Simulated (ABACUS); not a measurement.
**Band-structure run of PbI2 (part 1 of 2)**

PbI2 (3 atoms in the cell), computed with Kohn-Sham DFT of a periodic cell, r2SCAN, SG15 ONCV 1.2 PBE, no spin polarisation (ABACUS 3.10.1).

The structure derives from an entry of the Crystallography Open Database.

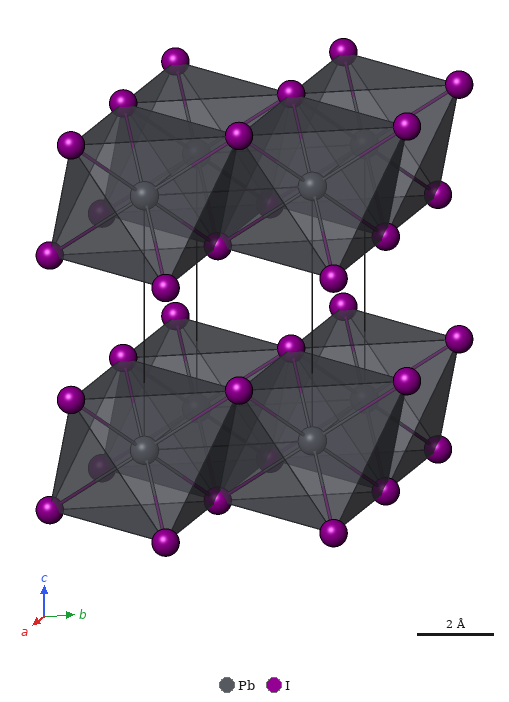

*The structure (polyhedral view of the cell of the calculation, seen slightly off an axis; polyhedra are completed across the faces of the cell).*

### Input
```
INPUT_PARAMETERS
suffix              PbI2
calculation         scf
basis_type          pw
pseudo_dir          ./
latname             hexagonal
symmetry            1
dft_functional      MGGA_X_R2SCAN+MGGA_C_R2SCAN
ecutwfc             82
pseudo_rcut         10
nspin               1
nbands              35
ks_solver           dav
smearing_method     fd
smearing_sigma      0.00367493
scf_thr             1e-08
scf_nmax            100
mixing_type         broyden
mixing_beta         0.7
cal_force           1
cal_stress          1
mixing_tau          1
out_chg             1
kpar                4
```

### File STRU
```
ATOMIC_SPECIES
Pb 207.2000 Pb_ONCV_PBE-1.2.upf
I 126.9045 I_ONCV_PBE-1.2.upf

LATTICE_CONSTANT
8.6077024977

LATTICE_PARAMETERS
1.5317233809

ATOMIC_POSITIONS
Direct

Pb
0.0
1
0.0000000000 0.0000000000 0.0000000000 1 1 1

I
0.0
2
0.6666666667 0.3333333333 0.7350000000 1 1 1
0.3333333333 0.6666666667 0.2650000000 1 1 1
```

### File KPT
```
K_POINTS
0
Gamma
4 4 3 0 0 0
```

Run on 4 threads of AMD EPYC (Zen 3), 16 GiB of memory available, shared host.

Launched with:
```bash
OMP_NUM_THREADS=1 mpirun -np 4 abacus > log
```

### The program's output
```
ABACUS v3.10.1

               Atomic-orbital Based Ab-initio Computation at UStc

 ------------------------------------------------------------------------------------

 READING GENERAL INFORMATION
                           global_out_dir = OUT.PbI2/
                           global_in_card = INPUT
                               pseudo_dir = ./
                              orbital_dir =
                                    DSIZE = 4
                                    GSIZE = 1

 READING UNITCELL INFORMATION
                                    ntype = 2
                  lattice constant (Bohr) = 8.6077
              lattice constant (Angstrom) = 4.555

 READING ATOM TYPE 1
                               atom label = Pb
                      L=0, number of zeta = 1
                      L=1, number of zeta = 1
                      L=2, number of zeta = 1
             number of atom for this type = 1

 READING ATOM TYPE 2
                               atom label = I
                      L=0, number of zeta = 1
                      L=1, number of zeta = 1
                      L=2, number of zeta = 1
             number of atom for this type = 2

                        TOTAL ATOM NUMBER = 3
DIRECT COORDINATES
    atom                   x                   y                   z     mag                  vx                  vy                  vz
taud_Pb1            0.0000000000        0.0000000000        0.0000000000  0.0000        0.0000000000        0.0000000000        0.0000000000
taud_I1            0.6666666667        0.3333333333        0.7350000000  0.0000        0.0000000000        0.0000000000        0.0000000000
taud_I2            0.3333333333        0.6666666667        0.2650000000  0.0000        0.0000000000        0.0000000000        0.0000000000

                          Volume (Bohr^3) = 846.005
                             Volume (A^3) = 125.365

 Lattice vectors: (Cartesian coordinate: in unit of a_0)
                   +1                  +0                  +0
                 -0.5           +0.866025                  +0
                   +0                  +0            +1.53172
 Reciprocal vectors: (Cartesian coordinate: in unit of 2 pi/a_0)
                   +1            +0.57735                  -0
                   -0             +1.1547                  -0
                   +0                  -0           +0.652859
 The esolver type has been set to : ksdft_pw

                PAO radial cut off (Bohr) = 10

 Read in pseudopotential file is Pb_ONCV_PBE-1.2.upf
                     pseudopotential type = NC
          exchange-correlation functional = PBE
                 nonlocal core correction = 0
                        valence electrons = 14
                                     lmax = 3
                           number of zeta = 0
                     number of projectors = 8
                           L of projector = 0
                           L of projector = 0
                           L of projector = 1
                           L of projector = 1
                           L of projector = 2
                           L of projector = 2
                           L of projector = 3
                           L of projector = 3
 XC functional updated to : MGGA_X_R2SCAN+MGGA_C_R2SCAN
          exchange-correlation functional = MGGA_X_R2SCAN+MGGA_C_R2SCAN
                PAO radial cut off (Bohr) = 10

 Read in pseudopotential file is I_ONCV_PBE-1.2.upf
                     pseudopotential type = NC
          exchange-correlation functional = PBE
                 nonlocal core correction = 0
                        valence electrons = 17
                                     lmax = 2
                           number of zeta = 0
                     number of projectors = 6
                           L of projector = 0
                           L of projector = 0
                           L of projector = 1
                           L of projector = 1
                           L of projector = 2
                           L of projector = 2
 XC functional updated to : MGGA_X_R2SCAN+MGGA_C_R2SCAN
          exchange-correlation functional = MGGA_X_R2SCAN+MGGA_C_R2SCAN
     initial pseudo atomic orbital number = 0

 SETUP THE ELECTRONS NUMBER
            electron number of element Pb = 14
      total electron number of element Pb = 14
             electron number of element I = 17
       total electron number of element I = 34
            AUTOSET number of electrons:  = 48
                           occupied bands = 24
                                   NBANDS = 35
                                   NLOCAL = 27

%%%%%%%%%%%%%%%%%%%%%%%%%%%%%%%%%%%%%%%%%%%%%%%%%%%%%%%%%%%%%%%%%%%%%%%%%%%%%%%%%%%%%%%%%%%%%%%%%%%%%%%%%%
 Warning: the number of valence electrons in pseudopotential > 4 for Pb: [Xe] 4f14 5d10 6s2 6p2
 Warning: the number of valence electrons in pseudopotential > 7 for I: [Kr] 4d10 5s2 5p5
 Pseudopotentials with additional electrons can yield (more) accurate outcomes, but may be less efficient.
 If you're confident that your chosen pseudopotential is appropriate, you can safely ignore this warning.
%%%%%%%%%%%%%%%%%%%%%%%%%%%%%%%%%%%%%%%%%%%%%%%%%%%%%%%%%%%%%%%%%%%%%%%%%%%%%%%%%%%%%%%%%%%%%%%%%%%%%%%%%%

 SETUP THE PLANE WAVE BASIS
 energy cutoff for charge/potential (unit:Ry) = 328
            fft grid for charge/potential = [ 50, 50, 80 ]
                        fft grid division = [ 1, 1, 1 ]
        big fft grid for charge/potential = [ 50, 50, 80 ]
                                     nbxx = 200000
                                     nrxx = 200000

 SETUP PLANE WAVES FOR CHARGE/POTENTIAL
                    number of plane waves = 84911
                         number of sticks = 1663

 PARALLEL PW FOR CHARGE/POTENTIAL
     PROC   COLUMNS(POT)             PW
        1           1663          84911
 --------------- sum -------------------
        1           1663          84911
                            number of |g| = 3709
                                  max |g| = 615.54
                                  min |g| = 0

----------- Double Check Mixing Parameters Begin ------------
mixing_type: broyden
mixing_beta: 0.7
mixing_gg0: 1
mixing_gg0_min: 0.1
mixing_ndim: 8
----------- Double Check Mixing Parameters End ------------

 LATTICE VECTORS: (CARTESIAN COORDINATE: IN UNIT OF A0)
                   +1                  +0                  +0
                 -0.5           +0.866025                  +0
                   +0                  +0            +1.53172
                       right hand lattice = 1
                                   NORM_A = 1
                                   NORM_B = 1
                                   NORM_C = 1.53172
                           ALPHA (DEGREE) = 90
                           BETA  (DEGREE) = 90
                           GAMMA (DEGREE) = 120

 The lattice vectors have been changed (STRU_SIMPLE.cif)

(for optimal symmetric configuration:)
                             BRAVAIS TYPE = 4
                     BRAVAIS LATTICE NAME = 04. Hexagonal cell
                                    ibrav = 4
                                    IBRAV = 4
                                  BRAVAIS = HEXAGONAL CELL
                       LATTICE CONSTANT A = 1
                                C/A RATIO = 1.53172
Original cell was already a primitive cell.
                        ROTATION MATRICES = 24
              PURE POINT GROUP OPERATIONS = 12
                   SPACE GROUP OPERATIONS = 12
                                       C2 = 3
                                       C3 = 2
                                       C4 = 0
                                       C6 = 0
                                       S1 = 3
                                       S3 = 0
                                       S4 = 0
                                       S6 = 2
                              POINT GROUP = D_3d
                                       C2 = 3
                                       C3 = 2
                                       C4 = 0
                                       C6 = 0
                                       S1 = 3
                                       S3 = 0
                                       S4 = 0
                                       S6 = 2
               POINT GROUP IN SPACE GROUP = D_3d

 SETUP K-POINTS
                                    nspin = 1
                   Input type of k points = Monkhorst-Pack(Gamma)
                                   nkstot = 48
                       right hand lattice = 1
(for reciprocal lattice: )
                             BRAVAIS TYPE = 4
                     BRAVAIS LATTICE NAME = 04. Hexagonal cell
                                    ibrav = 4
                       right hand lattice = 1
(for k-lattice: )
                             BRAVAIS TYPE = 4
                     BRAVAIS LATTICE NAME = 04. Hexagonal cell
                                    ibrav = 4
                       right hand lattice = 1
                        ROTATION MATRICES = 24
                               nkstot_ibz = 9
K-POINTS REDUCTION ACCORDING TO SYMMETRY
     IBZ    DIRECT_X    DIRECT_Y    DIRECT_Z  WEIGHT  ibz2bz
       1  0.00000000  0.00000000  0.00000000  0.0208       0
       2 -0.25000000  0.25000000  0.00000000  0.1250       1
       3  0.50000000  0.50000000  0.00000000  0.0625       2
       4  0.50000000  0.25000000  0.00000000  0.1250       5
       5  0.00000000  0.00000000  0.33333333  0.0417      16
       6 -0.25000000  0.25000000  0.33333333  0.1250      17
       7  0.50000000  0.50000000  0.33333333  0.1250      18
       8  0.25000000 -0.25000000  0.33333333  0.1250      19
       9  0.50000000  0.25000000  0.33333333  0.2500      21

                               nkstot now = 9
[... K-POINTS DIRECT COORDINATES: 9 rows ...]

           k-point number in this process = 3
       minimum distributed K point number = 2
[... stars of the k points ...]

[... K-POINTS CARTESIAN COORDINATES: 3 rows ...]

[... K-POINTS DIRECT COORDINATES: 3 rows ...]

 SETUP PLANE WAVES FOR WAVE FUNCTIONS
     energy cutoff for wavefunc (unit:Ry) = 82
              fft grid for wave functions = [ 50, 50, 80 ]
                    number of plane waves = 13379
                         number of sticks = 499

 PARALLEL PW FOR WAVE FUNCTIONS
     PROC   COLUMNS(POT)             PW
        1            499          13379
 --------------- sum -------------------
        1            499          13379

 SETUP NONLOCAL PSEUDOPOTENTIALS IN PLANE WAVE BASIS
 Pb non-local projectors:
 projector 1 L=0
 projector 2 L=0
 projector 3 L=1
 projector 4 L=1
 projector 5 L=2
 projector 6 L=2
 projector 7 L=3
 projector 8 L=3
 I non-local projectors:
 projector 1 L=0
 projector 2 L=0
 projector 3 L=1
 projector 4 L=1
 projector 5 L=2
 projector 6 L=2
      TOTAL NUMBER OF NONLOCAL PROJECTORS = 68

 Init Non-Local PseudoPotential table :
 Init Non-Local-Pseudopotential done.

                                     npwx = 10635
```
